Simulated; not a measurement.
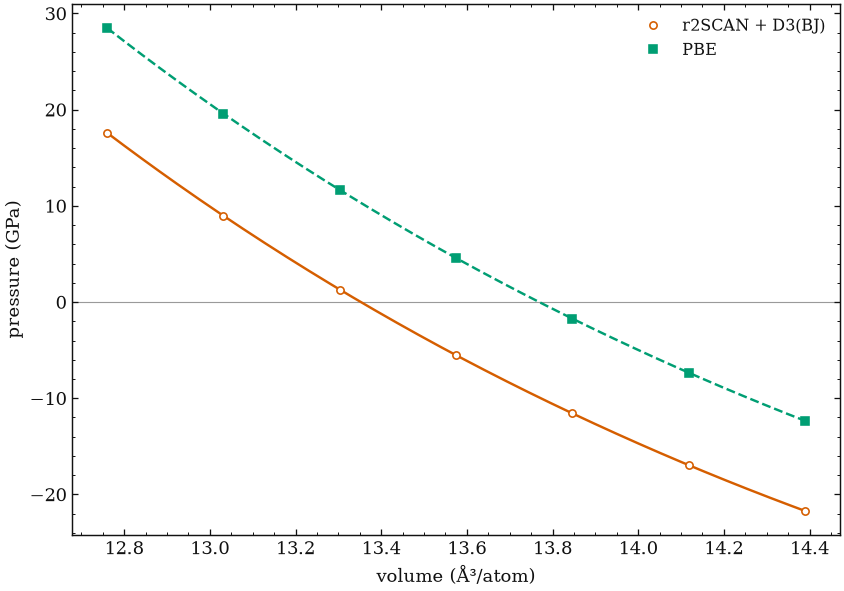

The plot gives the computed pressure against volume, with one curve for each functional, for Ru (space group P6_3/mmc).

How it was computed, with an electronic-structure code: plane-wave DFT, no spin polarisation; energies at scaled volumes of the given cell, shape and fractions fixed, counted from the fit's minimum, third-order Birch-Murnaghan fit. All runs: no spin polarisation.

k mesh 11×11×6; occupations Fermi–Dirac; smearing width 0.05 eV; potentials built-in PAW.

Settings that differ: r2SCAN + D3(BJ): density cutoff 2000 eV, wave cutoff 500 eV; PBE: density cutoff 1680 eV, wave cutoff 420 eV.

Order the curves by fitted equilibrium volume, smallest first.

r2SCAN + D3(BJ) 13.352, PBE 13.769 Å³/atom.

Order the curves by fitted bulk modulus, smallest first.

PBE 311.8, r2SCAN + D3(BJ) 347.7 GPa.

For r2SCAN + D3(BJ): read off the course of the pressure.

It falls from 17.59 GPa at volume 12.76 Å³/atom to −21.71 GPa at 14.39 Å³/atom, and changes sign near 13.35 Å³/atom.

Keep in mind: shape and atomic fractions are frozen while scaling, which makes layered, chain and framework solids too stiff.

Time and hardware: 16 timed runs behind this (inputs of 2 atoms) needed 0.6 to 9.8 s of wall time each (median 1.3 s), on 2 threads of Intel Xeon Platinum 8488C (Sapphire Rapids). The hosts were shared with other jobs. The program was a development build.
